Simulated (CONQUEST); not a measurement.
## Molecular dynamics, with input and output: LaTe (part 3 of 3)

Continued. System: LaTe (4 atoms in the cell). Method: Kohn-Sham DFT of a periodic cell, LDA, PseudoDojo NC PBEsol, no spin polarisation (CONQUEST 1.3); 4×4×3 k-mesh, methfessel-paxton of 0.1 eV. The structure derives from an entry of the Crystallography Open Database. It belongs to a series of runs on one base structure; here: atoms moved at random by about 0.05 A.

Geometry of the input (Å; fractional positions):
```
4.5509  0.0000  0.0000
0.0000  4.5509  0.0000
0.0000  0.0000  6.4360
La 0.0040  0.9922  0.0010
La 0.5040  0.4922  0.5010
Te 0.0033  0.9933  0.4965
Te 0.5033  0.4933  0.9965
```

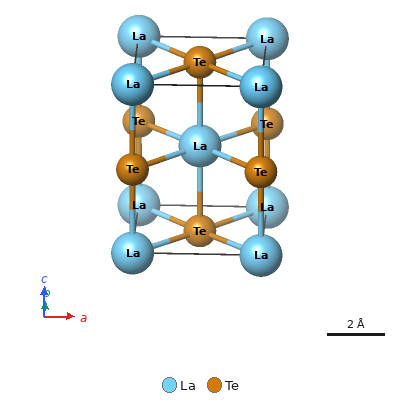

**Figure 1.** The starting structure (ball-and-stick view of the cell of the calculation, seen at an oblique angle).

## Notes

Further notes kept with the run: read_and_write: Functional in input file differs to pseudopotential but proceeding: 3 -116133. Points of doubt noted for this run: potential of other functional; small atomic basis. So short a trajectory is not equilibrated.

The command was `Conquest`.
